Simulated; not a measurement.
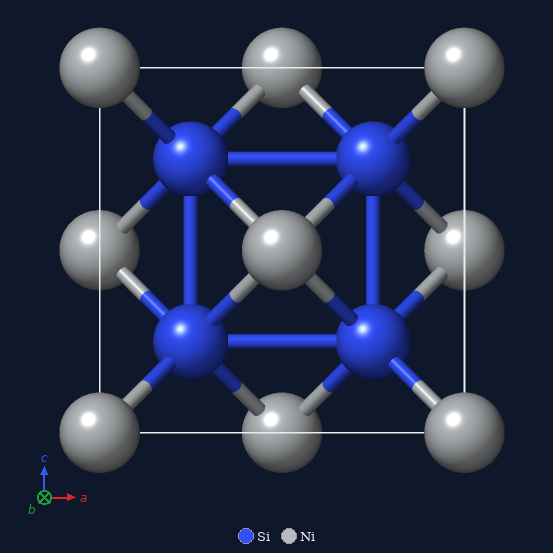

Crystal structure, ball-and-stick style, seen along the b axis. The parallelepiped is the conventional unit cell.

The cell is given by a = 4.918 Å, b = 4.918 Å, c = 4.918 Å, α = 90.00°, β = 90.00°, γ = 90.00°.

The composition is Si2Ni.

Identify the Bravais lattice.

Answer. Face-centred cubic.

What is the topology of the bonding, in broad terms?

Answer. The bonds build a three-dimensional framework.

The structure comes from a structure listed in the Materials Project. It was relaxed with DFT PBE, scalar-relativistic, plane waves, PAW under a constraint or pressure on the cell, so some stress remains.

At this level of theory the run's own cell isn't at rest (compressed, at 90 GPa), so its distances can differ from those at equilibrium, the more so the softer the solid.

The run behind this (3 atoms in its input) took 7.2 s on one thread of Intel Xeon 6975P-C (Granite Rapids), with a peak memory of 0.4 GiB. The host was shared, so the time is rough. The program was a development build.
